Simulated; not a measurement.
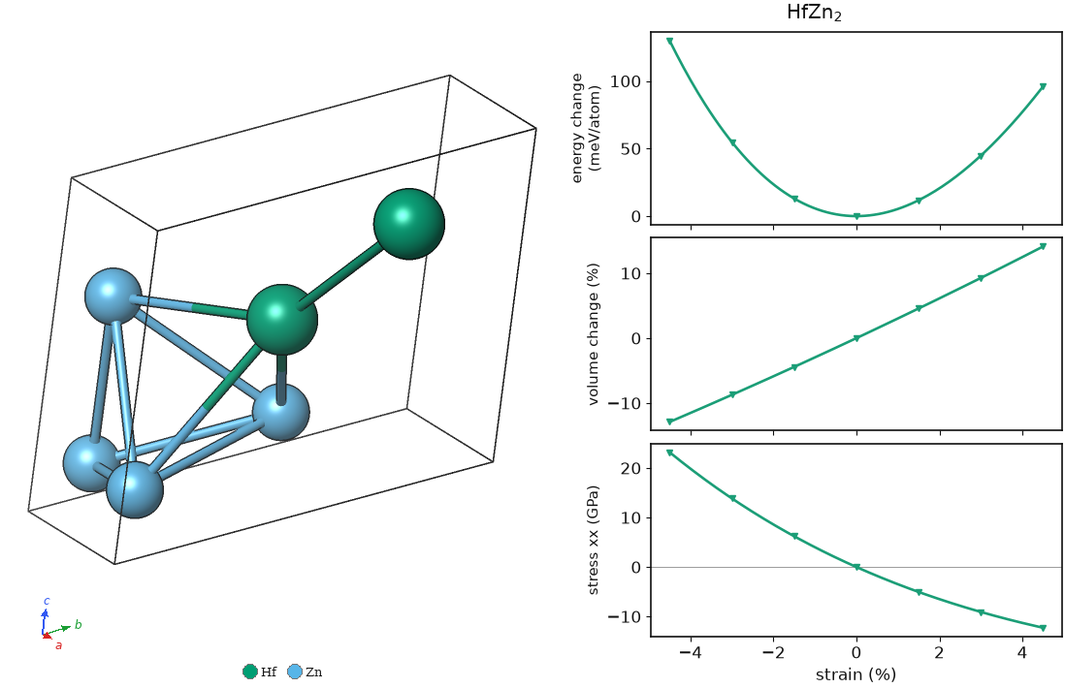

Computed with an electronic-structure code: energy, stress and cell of a relaxed crystal along a series of strains, atoms and what the cell freedom names relaxed within the symmetry; stress is positive in compression; plane waves with PAW datasets, Γ-centred k mesh; energies extrapolated to zero smearing. Level: PBEsol, no spin polarisation.

wave cutoff 420 eV; k mesh 8×8×8; occupations Gaussian; smearing width 0.1 eV; strain kind isotropic; cell freedom cell held, all vectors scaled.

Cell as given: a = 5.115 Å, b = 5.115 Å, c = 5.115 Å, α = 60.00°, β = 60.00°, γ = 60.00°; 6 atoms.

Energy change, volume change and stress xx against strain for HfZn₂, space group Fd-3m (No. 227). The cell is drawn beside the plot.

The stress yy equals the stress xx; the stress zz equals the stress xx.

The energy rises on both sides of the starting structure, which is therefore the lowest of these points. The energy change is 130 meV/atom at strain −4.5 % and 96 meV/atom at 4.5 %; the lowest computed point is at strain 0.0 % (0 meV/atom), in a single well. The volume change rises from −12.90 % at strain −4.5 % to 14.12 % at 4.5 %. The stress xx falls from 23.18 GPa at strain −4.5 % to −12.27 GPa at 4.5 %, and changes sign near 0.0 %. The solid is metallic at every point.

Timing: 7 timed runs behind this (PBEsol single point; inputs of 6 atoms) took 11 to 15 s of wall time each (median 12 s), on one thread of Arm Neoverse V1. Launch command: `dft run input.yaml --threads 1 --pin off --max-ram 2560MiB --backend cpu --events-out ev --progress --plain --runs-dir out`. The hosts were shared, and the program was a development build.
